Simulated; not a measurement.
Start from this file.

```yaml
crystal:
  lattice:
    - [3.96542, 0.00000, 0.00000]
    - [0.00000, 3.96542, 0.00000]
    - [0.00000, 0.00000, 5.25687]
  atoms:
    - { symbol: Y, position: [0.00000, 0.00000, 0.50000] }
    - { symbol: Cr, position: [0.00000, 0.50000, 0.00000] }
    - { symbol: Cr, position: [0.50000, 0.00000, 0.00000] }
    - { symbol: Si, position: [0.50000, 0.50000, 0.27101] }
    - { symbol: Si, position: [0.50000, 0.50000, 0.72899] }
    - { symbol: C, position: [0.00000, 0.00000, 0.00000] }
```

### Give a crystallographic description of this input.

Composition: YCr2Si2C. Space group: P4/mmm (No. 123). Lattice: primitive tetragonal. Content of the cell: 1 Y, 2 Cr, 2 Si, 1 C (Z = 1). Every Y atom has eight Si and two C (3.05 Å to Si, 2.63 Å to C) as neighbours. Cr is coordinated by four Si and two C in a distorted octahedral arrangement (2.44 Å to Si, 1.98 Å to C). Si bonds to four Y, four Cr and one Si (3.05 Å to Y, 2.44 Å to Cr, 2.41 Å to Si). Each C has four Cr and two Y in a distorted octahedral arrangement (1.98 Å to Cr, 2.63 Å to Y). Not all metal-metal contacts are counted. The bonds build a three-dimensional framework.

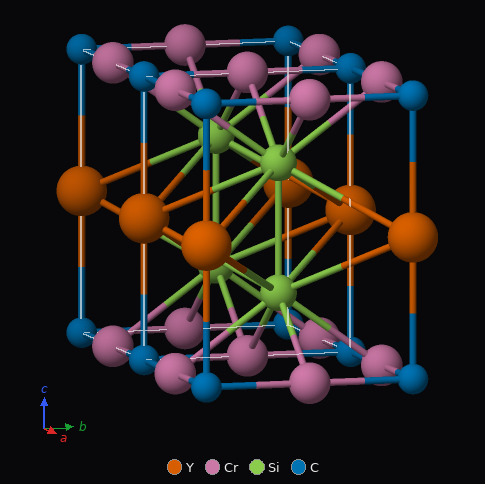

The image is a ball-and-stick drawing of a crystal, viewed slightly off an axis. The drawing covers 2×1×1 cells, and the solid lines enclose one conventional unit cell.

Starting structure: a structure listed in the Materials Project. Earlier steps of the study may have refined or changed the cell and positions. It went into a calculation with the program.

Run time: the PBE single point behind this (6 atoms in its input) took 85 s on one thread of Arm Neoverse V1, with a peak memory of 0.68 GiB. The command was `dft run input.yaml --threads 1 --pin off --max-ram 2560MiB --backend cpu --events-out ev --progress --plain --runs-dir out`. The host was shared with other jobs. The program was a development build.
